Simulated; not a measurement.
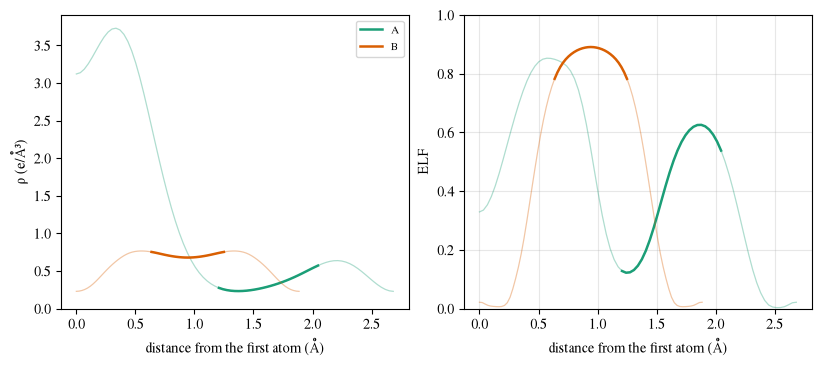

Figure 1: YB2. Valence charge density (pseudo) and ELF along straight lines between neighbouring atoms. Thin, pale parts lie inside the atomic spheres.

Space group P6/mmm; computed without spin polarisation.

The calculation used an electronic-structure code, DFT, PBEsol, PAW with the program's default frozen-core files, scalar-relativistic; relaxation of cell and atoms.

Core electrons are frozen (PAW), and the valence fields are smoothed inside the atomic spheres.

**Which curve belongs to which contact (B–B and Y–B)? The first atom named is at distance zero.**

Curve A: Y–B (2.68 Å): ρ is about 0.23 e/Å³ halfway; the ELF peaks at about 0.65 in the valence shell of B, 0.8 Å from its nucleus, and is about 0.15 at the midpoint. Curve B: B–B (1.89 Å): the density is about 0.68 e/Å³ at the midpoint; the ELF peaks at about 0.90 between the atoms.

Cost: the PBEsol relaxation behind this (3 atoms in its input) needed 21 s of wall time on one thread of Arm Neoverse V1, with a peak memory of 0.37 GiB. The host was shared with other jobs. The program was a development build.
